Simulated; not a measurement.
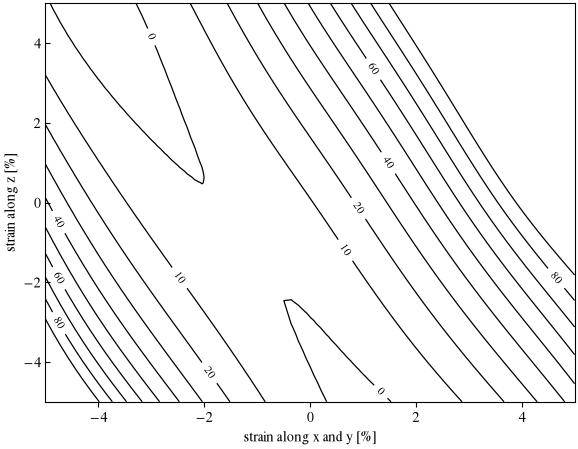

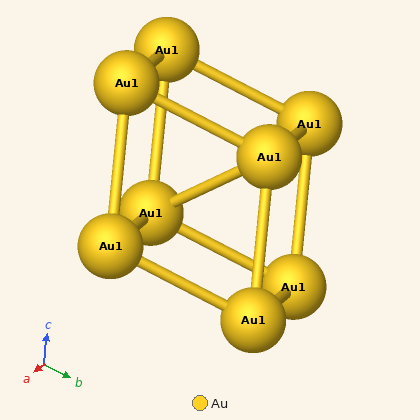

Energy landscape of Au (Im-3m, No. 229; 1 atom in the cell). 
- The cell is strained homogeneously, by one strain along x and y and another along z, with fractional coordinates fixed (x, y and z along the cube axes).
- The first coordinate is: strain along x and y; the second: strain along z.
- The scan uses a 5 × 5 grid.
- Points are written as (first, second).
- Energies are in meV/atom, from the lowest grid point.
- The reference cell is the one listed in the database, not relaxed at this level.
- Method: DFT r2SCAN, scalar-relativistic, plane waves, PAW. Settings: cutoff 500 eV, k-mesh 20×20×20, gaussian smearing 0.15 eV, no spin polarisation.

Drawn: contour lines labelled in meV/atom (none above 90). Between grid points the surface is interpolated. The second picture is the structure at the lowest point

### Where are the wells?

The lowest grid point is at (−2.5 %, 2.5 %). Some other grid points that lie below all their computed neighbours, which need not make them true minima: (0.0 %, −2.5 %) (0.49 meV/atom higher). The highest grid point, (5.0 %, 5.0 %), lies 213 meV/atom above the lowest.
